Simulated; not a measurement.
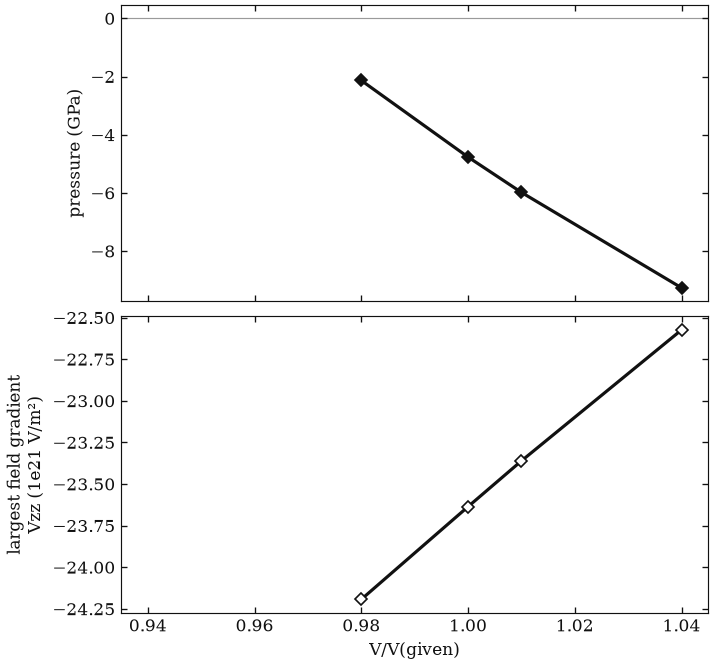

The picture above shows the pressure and largest field gradient Vzz against V/V(given) for TaAl₃, space group I4/mmm (No. 139).

Cell as given: a = 5.061 Å, b = 5.061 Å, c = 5.061 Å, α = 135.39°, β = 135.39°, γ = 64.92°; 4 atoms.

Calculation: periodic Kohn-Sham DFT of a crystal at fixed atoms, scaled to the stated factor times the given cell; pressure positive in compression. Level: LDA.

- method: frozen-core PAW
- relativity: scalar
- k mesh: 15×15×15
- occupations: Fermi–Dirac
- smearing width: 0.05 eV
- wave cutoff: 420 eV
- PAW set: soft_2

V(given) is 15.75 Å³/atom.

The point at V/V(given) 0.94 is left out of the plot. What does the calculation give there?

```tsv
V/V(given)	pressure (GPa)	largest field gradient Vzz (1e21 V/m²)
0.94	4.0	-25.377
```

Note: PAW files made with PBE; field gradient without spin-orbit coupling on heavy atoms; no gap: field gradients move with the k mesh; no spin-orbit coupling on heavy atoms; the atomic fractions, and in a volume scan the shape, are frozen while scaling, which makes layered, chain and framework solids too stiff.

Timing: 5 timed runs behind this (inputs of 4 atoms) took 15 to 75 s of wall time each (median 15 s), on one thread of Arm Neoverse V2. Launch command: `dft run input.yaml --threads 1 --pin off --max-ram 4096MiB --backend cpu --events-out ev --progress --plain --runs-dir out`. The hosts were shared, and the program was a development build.
